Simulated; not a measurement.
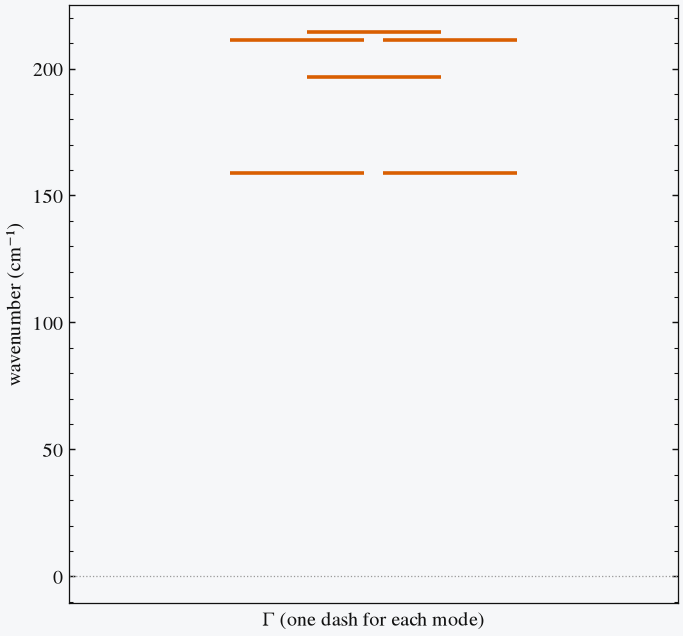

Plotted: zone-centre optical phonon frequencies (the three acoustic modes are left out).

Calculation: harmonic phonon frequencies at the zone centre with atoms at rest in the given cell, without the long-range term of polar modes, the three translations left out, imaginary frequencies are negative; plane waves with PAW datasets, Γ-centred k mesh. Level: PBEsol, no spin polarisation.

### For which of these solids was it computed?
A. WC, P-6m2 (No. 187), 10.3 Å³/atom
B. PtSe₂, P-3m1 (No. 164), 20.2 Å³/atom
C. BN, R3m (No. 160), 8.9 Å³/atom

B, PtSe₂: modes from 159.0 to 214.2 cm⁻¹. The others give: WC, modes from 590.8 to 622.3 cm⁻¹; BN, modes from 744.9 to 1367.8 cm⁻¹.

For BN, limits of the calculation: structure snapped to symmetry; symmetry narrowed by fft grid.

For PtSe₂, limits of the calculation: metal sensitive to the k mesh.

For WC, limits of the calculation: metal sensitive to the k mesh.

Time and hardware: 3 timed runs behind this (PBEsol phonon) took 40 s to 2.9 min of wall time each, on one thread of various AMD EPYC and Intel Xeon processors. The hosts were shared with other jobs. The program was a development build.
